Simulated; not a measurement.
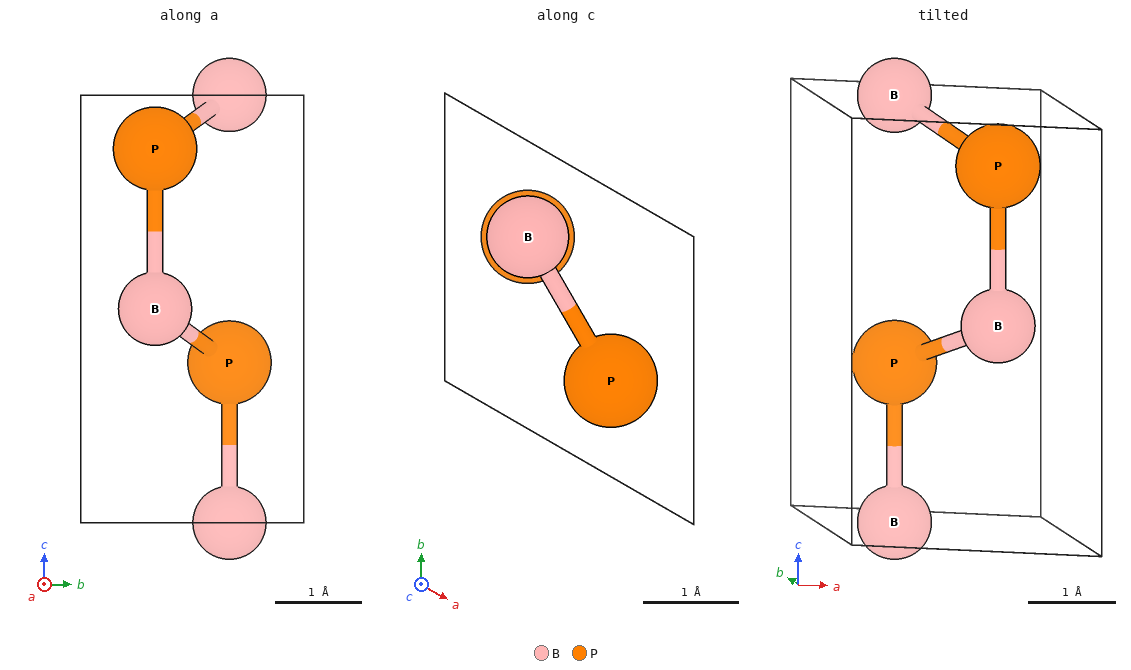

Structure drawing (ball-and-stick), viewed along the a axis, along the c axis and slightly off an axis. The parallelepiped is the conventional unit cell.

Cell dimensions are a = 3.03 Å, b = 3.03 Å, c = 5.03 Å, α = 90.00°, β = 90.00°, γ = 120.00°.

Treated as bonds: B–P up to 2.22 Å (cut-off distances).

Count the atoms and give the formula.

Answer. BP. The cell holds 2 B, 2 P, counting shared atoms by their share.

What is the Hermann-Mauguin symbol of the space group?

Answer. P6_3mc (No. 186), with B on 2b and P on 2b.

How far does the bonding extend?

Answer. The bonds build a three-dimensional framework.

The initial geometry was a structure listed in the Materials Project. The cell was then strained or its atoms displaced on purpose. The program was used for an electronic-structure calculation on it.

At this level of theory the cell isn't at rest (compressed, at 28 GPa), so its distances can differ from those at equilibrium, the more so the softer the solid.

Time and hardware: the LDA single point behind this (4 atoms in its input) took 2 s of wall time on one thread (processor not recorded). Launch command: `dft run input.yaml --threads 1 --pin off --max-ram 1228MiB --backend cpu --events-out ev --progress --plain --runs-dir out`. The program was a development build.
